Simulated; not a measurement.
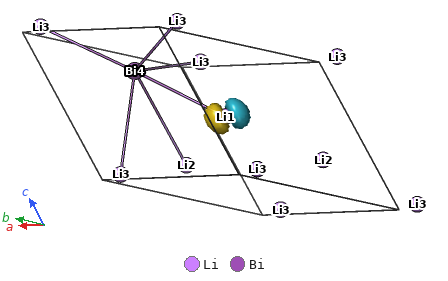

Li₃Bi: one atom of the 4-atom cell (and its periodic copies) was moved a little. Density after less density before, yellow at +0.5 and cyan at −0.5 e/Å³, seen at an oblique angle; cell a = 4.73 Å, b = 4.73 Å, c = 4.73 Å, α = 60.00°, β = 60.00°, γ = 60.00°. The lobes lie largely inside the PAW sphere, where the density is a smoothed one.

Space group Fm-3m. The cell comes from a database of computed structures, not from a measurement.

All numbers below come from DFT PBE, scalar-relativistic, plane waves, PAW.

Which atom moved, and which way?

Answer. Li1 moved towards the yellow lobe, to the left in the picture. In the run the shift was 0.10 Å roughly along [1 2 −1] in the axes of the cell drawn.

What restoring force does the calculation give for this move?

Answer. The force on it changes by 0.22 eV/Å along the move, against it: a stiffness of about 2.2 eV/Å² for this sublattice shift.

Of two timed runs behind this (inputs of 4 atoms), the shorter needed 22 s of wall time and the longer 77 s, on one thread of Arm Neoverse V2. The hosts were shared, so the times are rough. The program was a development build.
